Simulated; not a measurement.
**Single-point calculation of WSi6 (part 2 of 2)**

The same run, continued: WSi6 (slab, 7 atoms in the cell); DFT PBEsol, scalar-relativistic, plane waves, PAW, spin-polarised; cutoff 420 eV, 9×9×1 k-mesh, Gaussian smearing of 0.05 eV, collinear spins. The structure derives from a Materials Project entry. It belongs to a series of runs on one base structure; here: W lifted by +2.00 A from its best place.

Geometry of the input (Å; fractional positions):
```
3.8249  0.0000  0.0000
-1.9124  3.3125  0.0000
0.0000  0.0000  26.1211
Si 0.6667  0.3333  0.3254
Si 0.3333  0.6667  0.3559
Si 0.3333  0.6667  0.4465
Si 0.6667  0.3333  0.4756
Si 0.6667  0.3333  0.5673
Si 0.3333  0.6667  0.5929
W  1.0000  1.0000  0.6952
```

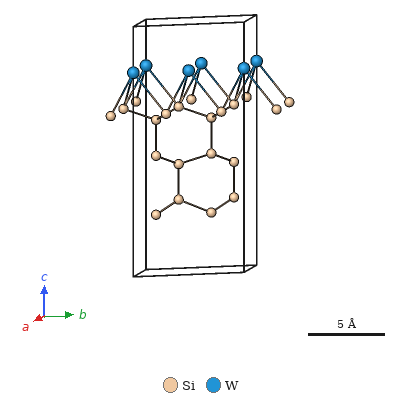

**Figure 1.** The input geometry (ball-and-stick view of the 1 × 2 repeat of the cell, with the vacuum cut short, seen slightly off an axis; bonded neighbours outside the cell are drawn too). An atom can appear more than once, as a periodic image.

What the program printed, continued
```
SCF iter   1: F=—  HF=-13977.889787 eV  |F-HF|=—  |Δ(HF+E_count)|=         —  Δρ=1.87e-2 (↑1.87e-2 ↓1.42e-2)  dr2=3.24e1  dr2_m=1.16e-1  M=3.801 μB ∫|m|=3.857 μB  β_m=1.00  ethr=3.10e-3  p=-0.000 e·Å  D=-5.78e-7 V/Å  ΔV_dip=0.00 eV  dr2_dipole=1.79e1  V_vac-E_F(+/−)=5.94/5.94 eV  ⟨swp⟩=10.2  Hψ=4272  notcnv=0
Mixer restart at iter 1: flushing history
efield: sawtooth ramp at fractional position 0.9903 (placed from the atoms, in the widest stretch of the axis that holds none; the zero of the levels goes with the place), width 0.0400; the density the first Hamiltonian is built on has a dipole p = -0.000 e·Å; the dipole correction subtracts the counter field D = -5.78e-7 V/Å, which shifts the + side's vacuum level by +0.00 eV against the − side's; the planar-averaged density in the ramp window peaks in size at 1.3e-6 e/Å³
preconditioner: auto → LDOS  [metal: Δε(μ)=0.024 eV  Ē_g=6.648 eV  σ=0.050 eV  W_gap=0.25  n_scr=20 (ndim 8)  ℏωp=11.2 eV  f_vac=0.461  D(μ)=4.73/eV (n_scr^D=12)]
spin=Collinear: LDOS preconditioning applied to the charge; magnetization (m = ρ↑ − ρ↓) channel mixes plain (no charge-response kernel on spin).
SCF iter   2: F=—  HF=-13977.041570 eV  |F-HF|=—  |Δ(HF+E_count)|=   8.48e-1  Δρ=1.01e-2 (↑1.01e-2 ↓1.00e-2)  dr2=7.42e0  dr2_m=7.85e-3  M=3.718 μB ∫|m|=3.834 μB  β_m=0.47  ethr=3.10e-3  p=0.026 e·Å  D=1.44e-2 V/Å  ΔV_dip=-0.38 eV  dr2_dipole=2.71e0  V_vac-E_F(+/−)=5.48/5.86 eV  ⟨swp⟩=1.6  Hψ=941  notcnv=0  defer=49
density mixer auto → msr1: a metal under ldos (density of states about μ 1.20 of a free-electron gas's, 20 screened modes)
SCF iter   3: F=—  HF=-13976.608986 eV  |F-HF|=—  |Δ(HF+E_count)|=   4.33e-1  Δρ=5.59e-3 (↑4.66e-3 ↓5.59e-3)  dr2=2.04e0  dr2_m=4.42e-2  M=3.834 μB ∫|m|=4.010 μB  β_m=0.74  ethr=3.10e-3  p=0.052 e·Å  D=2.86e-2 V/Å  ΔV_dip=-0.75 eV  dr2_dipole=8.95e-1  V_vac-E_F(+/−)=4.72/5.47 eV  ⟨swp⟩=3.0  Hψ=1135  notcnv=0  defer=72
SCF iter   4: F=—  HF=-13976.604797 eV  |F-HF|=—  |Δ(HF+E_count)|=   4.19e-3  Δρ=2.32e-3 (↑1.97e-3 ↓2.32e-3)  dr2=1.87e-1  dr2_m=5.73e-3  M=4.137 μB ∫|m|=4.331 μB  β_m=0.71  ethr=3.10e-3  p=0.040 e·Å  D=2.18e-2 V/Å  ΔV_dip=-0.57 eV  dr2_dipole=3.38e-2  V_vac-E_F(+/−)=4.67/5.24 eV  ⟨swp⟩=1.7  Hψ=963  notcnv=0  defer=55
SCF iter   5: F=—  HF=-13976.612664 eV  |F-HF|=—  |Δ(HF+E_count)|=         —  Δρ=1.43e-3 (↑1.35e-3 ↓1.43e-3)  dr2=4.41e-2  dr2_m=4.38e-3  M=4.395 μB ∫|m|=4.602 μB  β_m=0.71  ethr=4.93e-4  p=0.031 e·Å  D=1.72e-2 V/Å  ΔV_dip=-0.45 eV  dr2_dipole=3.96e-4  V_vac-E_F(+/−)=4.62/5.07 eV  ⟨swp⟩=2.3  Hψ=868  notcnv=0  defer=58
SCF iter   6: F=—  HF=-13976.620915 eV  |F-HF|=—  |Δ(HF+E_count)|=   8.25e-3  Δρ=8.68e-4 (↑8.68e-4 ↓7.62e-4)  dr2=2.77e-2  dr2_m=1.56e-3  M=4.459 μB ∫|m|=4.676 μB  β_m=0.84  ethr=1.16e-4  p=0.027 e·Å  D=1.46e-2 V/Å  ΔV_dip=-0.38 eV  dr2_dipole=3.82e-3  V_vac-E_F(+/−)=4.62/5.00 eV  ⟨swp⟩=2.5  Hψ=900  notcnv=0  defer=58
SCF iter   7: F=—  HF=-13976.625100 eV  |F-HF|=—  |Δ(HF+E_count)|=   4.19e-3  Δρ=3.16e-4 (↑3.16e-4 ↓2.08e-4)  dr2=7.43e-3  dr2_m=7.74e-5  M=4.517 μB ∫|m|=4.745 μB  β_m=0.83  ethr=7.29e-5  p=0.022 e·Å  D=1.22e-2 V/Å  ΔV_dip=-0.32 eV  dr2_dipole=1.27e-3  V_vac-E_F(+/−)=4.60/4.91 eV  ⟨swp⟩=2.5  Hψ=1004  notcnv=0  defer=58
SCF iter   8: F=—  HF=-13976.625005 eV  |F-HF|=—  |Δ(HF+E_count)|=   9.52e-5  Δρ=1.76e-4 (↑1.76e-4 ↓1.09e-4)  dr2=1.99e-3  dr2_m=2.16e-5  M=4.524 μB ∫|m|=4.755 μB  β_m=0.83  ethr=1.95e-5  p=0.021 e·Å  D=1.13e-2 V/Å  ΔV_dip=-0.29 eV  dr2_dipole=5.96e-4  V_vac-E_F(+/−)=4.59/4.88 eV  ⟨swp⟩=2.0  Hψ=885  notcnv=0  defer=58
SCF iter   9: F=—  HF=-13976.625001 eV  |F-HF|=—  |Δ(HF+E_count)|=   4.24e-6  Δρ=5.24e-5 (↑5.08e-5 ↓5.24e-5)  dr2=2.93e-4  dr2_m=4.41e-6  M=4.526 μB ∫|m|=4.756 μB  β_m=0.82  ethr=5.23e-6  p=0.020 e·Å  D=1.11e-2 V/Å  ΔV_dip=-0.29 eV  dr2_dipole=1.17e-4  V_vac-E_F(+/−)=4.58/4.87 eV  ⟨swp⟩=1.2  Hψ=678  notcnv=0  defer=58
SCF iter  10: F=—  HF=-13976.624999 eV  |F-HF|=—  |Δ(HF+E_count)|=   1.46e-6  Δρ=4.37e-5 (↑4.37e-5 ↓2.89e-5)  dr2=1.12e-5  dr2_m=3.55e-6  M=4.528 μB ∫|m|=4.757 μB  β_m=0.91  ethr=7.71e-7  p=0.020 e·Å  D=1.10e-2 V/Å  ΔV_dip=-0.29 eV  dr2_dipole=5.47e-6  V_vac-E_F(+/−)=4.58/4.87 eV  ⟨swp⟩=1.9  Hψ=798  notcnv=0  defer=58
SCF iter  11: F=—  HF=-13976.625001 eV  |F-HF|=—  |Δ(HF+E_count)|=   2.06e-6  Δρ=1.17e-5 (↑1.17e-5 ↓7.99e-6)  dr2=7.09e-6  dr2_m=9.12e-8  M=4.529 μB ∫|m|=4.758 μB  β_m=0.83  ethr=2.94e-8  p=0.020 e·Å  D=1.10e-2 V/Å  ΔV_dip=-0.29 eV  dr2_dipole=2.41e-6  V_vac-E_F(+/−)=4.58/4.87 eV  ⟨swp⟩=2.2  Hψ=1112  notcnv=0  defer=58
SCF iter  12: F=—  HF=-13976.625001 eV  |F-HF|=—  |Δ(HF+E_count)|=   4.50e-8  Δρ=7.19e-6 (↑7.19e-6 ↓4.56e-6)  dr2=3.43e-7  dr2_m=9.05e-8  M=4.530 μB ∫|m|=4.759 μB  β_m=0.82  ethr=1.87e-8  p=0.020 e·Å  D=1.10e-2 V/Å  ΔV_dip=-0.29 eV  dr2_dipole=1.98e-8  V_vac-E_F(+/−)=4.58/4.87 eV  ⟨swp⟩=2.3  Hψ=968  notcnv=0  defer=58
SCF iter  13: F=—  HF=-13976.625002 eV  |F-HF|=—  |Δ(HF+E_count)|=   1.01e-7  Δρ=2.54e-6 (↑2.54e-6 ↓1.68e-6)  dr2=1.87e-8  dr2_m=1.22e-8  M=4.530 μB ∫|m|=4.759 μB  β_m=0.88  ethr=9.04e-10  p=0.020 e·Å  D=1.10e-2 V/Å  ΔV_dip=-0.29 eV  dr2_dipole=1.88e-9  V_vac-E_F(+/−)=4.58/4.87 eV  ⟨swp⟩=2.5  Hψ=1022  notcnv=0  defer=58
SCF iter  14: F=-13976.625002 eV  HF=-13976.625002 eV  |F-HF|=1.18e-7  |Δ(HF+E_count)|=   3.09e-8  Δρ=1.89e-6 (↑1.89e-6 ↓6.28e-7)  dr2=8.87e-8  dr2_m=3.45e-9  M=4.530 μB ∫|m|=4.759 μB  ethr=4.92e-11  p=0.020 e·Å  D=1.10e-2 V/Å  ΔV_dip=-0.29 eV  dr2_dipole=3.67e-8  V_vac-E_F(+/−)=4.58/4.87 eV  ⟨swp⟩=18.9  Hψ=5603  notcnv=0
SCF 1 converged in 14 iterations: F = -13976.625002 eV  dr2 = 8.87e-8
  greatest PAW one-centre occupation: 1.000 electrons in one spin orbital (limit 2), on the W atom at site 6 (counted from 0), in its partial waves of l = 0
WARN: The output density's exchange-correlation potential varies sharply where the density is thin. Do not read a vacuum level from v_tot or v_xc, or from such a field of the output density. On a cell that repeats whose density bears no net charge and no dipole along the vacuum's axis use v_es (v_loc + v_h of the components); under efield.dipole_correction with no amplitude use v_es + v_field, which holds any external_charges[].barrier, or the levels of the report's work_function block, which leave it out; under a non-zero efield.amplitude the vacuum is tilted and has no level; on a cell that repeats and bears such a dipole with no correction it is tilted too, and efield.dipole_correction with no amplitude gives each side of its ramp a level where efield: is served; in a cell that repeats whose density bears a net charge (total_charge, or a fill off its count) it is curved and has none; of a slab under crystal.periodic whose density bears no net charge use v_es, which has a level on each side, short of where the two are joined; of another it falls or rises all the way out and has none; of a slab beside external_charges read slab_vacuum_level instead, which it has where they leave it neutral. The grid or the basis barely resolves most such structure, and the values can differ between equally converged runs; as a rule a tighter scf.convergence.dr2_threshold does not remove it. Where the density itself ripples (under the LDA too) a higher basis.ecutwfc lessens it. The files hold the spikes' plane waves up to the density's cutoff. Files: v_tot_of_output_density and the like, and their columns of v_z.tsv (output.write_potential); v_xc_of_output_density and the like, and their columns of v_comp_z.tsv (output.write_potential_components). Measured: with its Gaussian average of σ = 0.25 Å subtracted twice, the exchange-correlation potential is over 0.1 eV at 156 of the grid points where the equally averaged density (valence and model cores) is under 1e-3 e/Å³, and 0.326 eV at the most among them, at an averaged density of 6.4e-9 e/Å³. The input density's (outcome.potential() and, of a run that writes arrays, v_tot and v_xc) is over 0.1 eV, so measured, at 60 points of its own thin density, 0.372 eV at the most. See output.write_potential in the manual, Limitations
SCF converged after 14 iterations
Magnetization: 4.5301 μB (21.2651 up, 16.7349 down)
Absolute magnetization: 4.7616 μB (∫|ρ↑−ρ↓|, with the PAW one-centre terms)
Spin contamination: 0.0963 ħ² per cell (⟨S²⟩ above its minimum at these occupations)
Per-site moments (μB) at R_I (Å): [(0.1933144100403093, 0.9684117030006766), (0.029812296891174265, 0.9684117030006766), (0.04038030078019398, 0.9636467156920722), (0.015841166546673807, 0.9636467156920722), (0.02742804194968946, 0.9519986776602718), (-0.043648347485259684, 0.9519986776602718), (3.1589374761098017, 1.4300423725454257)]
Free energy (F): -13976.625002 eV
Harris-Foulkes:  -13976.625002 eV  (|F-HF|=1.18e-7)
Internal energy: -13976.619024 eV  (E = F + TS)
E sigma→0 (E₀):  -13976.622013 eV
Entropy (-TS):   -0.005978 eV (-0.854 meV/atom)
Fermi energy:    0.610971 eV
Dipole field:    D = 0.010816 V/Å  (p = 0.019782 e·Å, saw-weighted, corrected)
Work function:   Φ+ = 4.5818 eV   Φ− = 4.8643 eV
Levels:          The Fermi level and band energies are counted from a zero that moves with the ramp; work functions are not
--- Per-component energies (eV) ---
  E_band       = -480.114007
  E_kinetic    = 678.420655
  E_local      = -13871.305534  (includes V_loc(G=0)·N_el)
  E_nonlocal   = 164.408829
  E_hartree    = 6599.220710
  E_xc         = -583.623836
  E_vxc        = -506.970071  (∫ρ·V_xc dr)
  E_paw        = -11430.228894  (= ΣΔE_a)
  E_vpaw       = -142.695106  (= ΣTr[D̂ρ^β])
  E_aug_tail   = -0.000032  (compensation charges beyond the density's cutoff)
  E_efield     = 0.000107  (sawtooth field / dipole correction)
  E_vefield    = -0.394061  (∫n·V_field dr)
  E_ewald      = 4466.077815
  E_core_change = 0.411156  (= ΣΔE_core)
  E_smearing   = -0.005978  (= −TS)
  E_closure    = 0.000000  (closes the sum)
  Σ components = -13976.625002   (vs F -13976.625002, Δ=0.00e0)
--- Forces (eV/Å), atoms counted from 1 ---
  atom   1  Si     0.00000000    -0.00000000     0.39049943
  atom   2  Si     0.00000000     0.00000000    -0.56995740
  atom   3  Si     0.00000000     0.00000000     0.00547351
  atom   4  Si    -0.00000000    -0.00000000     0.08083088
  atom   5  Si     0.00000000    -0.00000000    -0.27701020
  atom   6  Si     0.00000000     0.00000000     1.72895655
  atom   7  W     -0.00000000    -0.00000000    -1.35876013
  max |Σ_I F_I| component: 3.26e-5 eV/Å
--- Stress (GPa, compression-positive) ---
       -2.621756       0.000000      -0.000000
        0.000000      -2.621756       0.000000
       -0.000000       0.000000      -1.410870
  P = ⅓ Tr σ = -2.2181 GPa (-22.181 kbar)
--- Band table (eV; the first three rows and the last of 24) ---
  k-point 0 ↑: bands = ["-74.1019", "-38.4640", "-38.4640", "-38.4270", "-11.2364", "-10.4815", "-9.5095", "-5.5755", "-4.0958", "-2.7107", "-0.6868", "-0.6868", "-0.6206", "-0.2991", "-0.2991", "0.0177", "0.0177", "0.0499", "0.3362", "0.3362", "0.6038", "0.6038", "1.2129", "1.9902", "3.0525", "3.1207", "3.1207", "3.7970"]
  k-point 1 ↑: bands = ["-74.1018", "-38.4676", "-38.4650", "-38.4266", "-11.0912", "-10.3361", "-9.3623", "-5.4861", "-3.9534", "-2.6558", "-1.7146", "-1.1342", "-0.9519", "-0.6983", "-0.4268", "-0.3782", "-0.2587", "-0.0615", "-0.0593", "0.2652", "0.4441", "0.4925", "1.4016", "2.4237", "3.2514", "3.4100", "3.5964", "4.0677"]
  k-point 2 ↑: bands = ["-74.1016", "-38.4766", "-38.4673", "-38.4257", "-10.6627", "-9.9072", "-8.9271", "-5.3705", "-3.8006", "-3.3684", "-2.7249", "-2.3725", "-1.7799", "-1.4775", "-0.9118", "-0.5517", "-0.4329", "-0.2777", "-0.2170", "0.2381", "0.3754", "0.5166", "1.4067", "2.0505", "2.6772", "3.4969", "4.2391", "4.4985"]
  k-point 11 ↓: bands = ["-72.8449", "-36.8855", "-36.8855", "-36.5205", "-8.1400", "-7.9673", "-7.1678", "-6.6031", "-6.0496", "-5.9424", "-4.2883", "-3.6091", "-2.7816", "-2.0471", "-1.9544", "-0.5612", "0.8632", "1.2347", "1.5181", "1.6620", "1.8643", "2.6892", "2.9538", "3.2001", "4.2817", "4.3375", "4.8709", "5.7999"]
--- Löwdin populations: 7 sites ---
  site symbol       q [e]    m [muB]
     0     Si      3.9430     0.6196
     1     Si      3.9692     0.0119
     2     Si      3.9544     0.0895
     3     Si      3.9703     0.0291
     4     Si      3.9367     0.0618
     5     Si      4.0872    -0.1523
     6      W     13.7436     3.7885
  spilling = 0.010410 (of n_electrons = 38.000000)
```

File populations.tsv
```
# site	symbol	l	j	q_up	q_dn
# orbitals = lowdin
# n_electrons = 38.000000
# spilling = 0.010410
0	Si	0_3S	-	0.706327	0.630660
0	Si	1_3P	-	1.574953	1.031016
1	Si	0_3S	-	0.595314	0.596638
1	Si	1_3P	-	1.395245	1.382049
2	Si	0_3S	-	0.609699	0.593308
2	Si	1_3P	-	1.412261	1.339134
3	Si	0_3S	-	0.605339	0.604405
3	Si	1_3P	-	1.394389	1.366199
4	Si	0_3S	-	0.598577	0.580838
4	Si	1_3P	-	1.400674	1.356609
5	Si	0_3S	-	0.615410	0.631438
5	Si	1_3P	-	1.352043	1.488329
6	W	0_5S	-	0.998694	0.998426
6	W	0_6S	-	0.675925	0.476335
6	W	1_5P	-	2.999111	2.998517
6	W	2_5D	-	4.092320	0.504253
```

Results in brief

```json
{"quantity": "outcome", "value": "converged"}
{"quantity": "electrons treated", "value": "38"}
{"quantity": "free energy", "value": "−13976.6250 eV"}
{"quantity": "work function, top face", "value": "4.58 eV"}
{"quantity": "work function, bottom face", "value": "4.86 eV"}
{"quantity": "Fermi energy", "value": "0.611 eV"}
{"quantity": "gap on the k-point mesh", "value": "none (metallic)"}
{"quantity": "net moment of the cell", "value": "4.53 μB"}
{"quantity": "integrated absolute moment", "value": "4.76 μB"}
{"quantity": "work function (upper face)", "value": "4.58 eV"}
{"quantity": "largest force (length of the vector)", "value": "1.729 eV/Å"}
{"quantity": "hardware", "value": "1 thread of Arm Neoverse V2, 24 GiB of memory available, shared host"}
{"quantity": "wall time", "value": "36 s"}
{"quantity": "peak memory", "value": "0.59 GiB"}
```

Remarks

The program warns: no lower state was ruled out; the exchange-correlation potential is rough where the density is thin. Spin–orbit coupling is left out, which matters for W.
